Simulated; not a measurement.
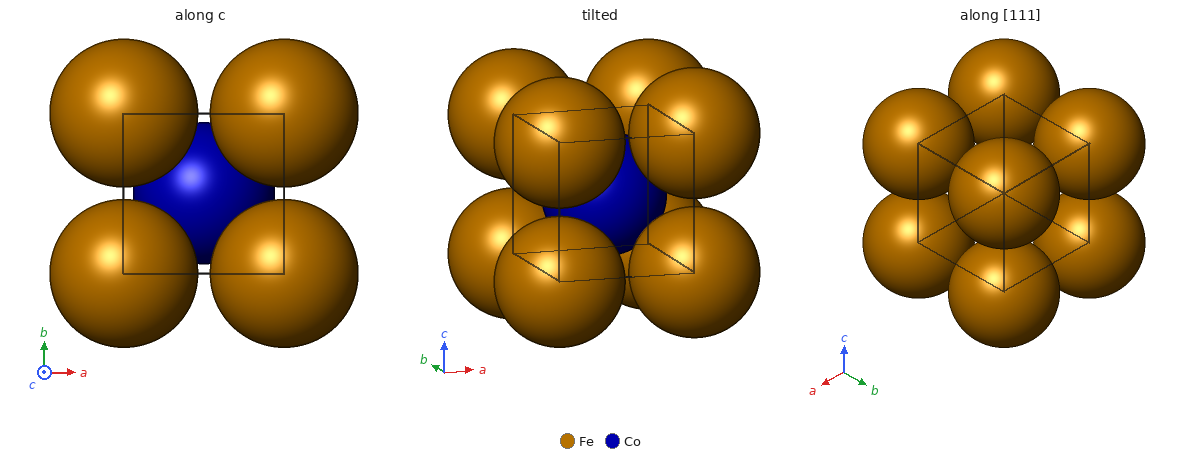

Space-filling representation of a periodic structure, projected along the c axis, slightly off an axis and along [111]. The parallelepiped is the conventional unit cell.

### Formula?

FeCo. The cell holds 1 Fe, 1 Co, counting shared atoms by their share.

### Which of the Bravais lattices applies?

Primitive cubic.

### Which of the 230 space groups is it?

Pm-3m (No. 221), with Fe on 1a and Co on 1b.

### Which known structure type is this?

Caesium chloride (CsCl, B2) type.

The initial geometry was a structure listed in the Materials Project. Earlier steps of the study may have refined or changed the cell and positions. It went into a calculation with the program.

Timing: a run of the PBE single point behind this needed 1.3 s of wall time on one thread of Intel Xeon 6975P-C (Granite Rapids). Shared host; development build.
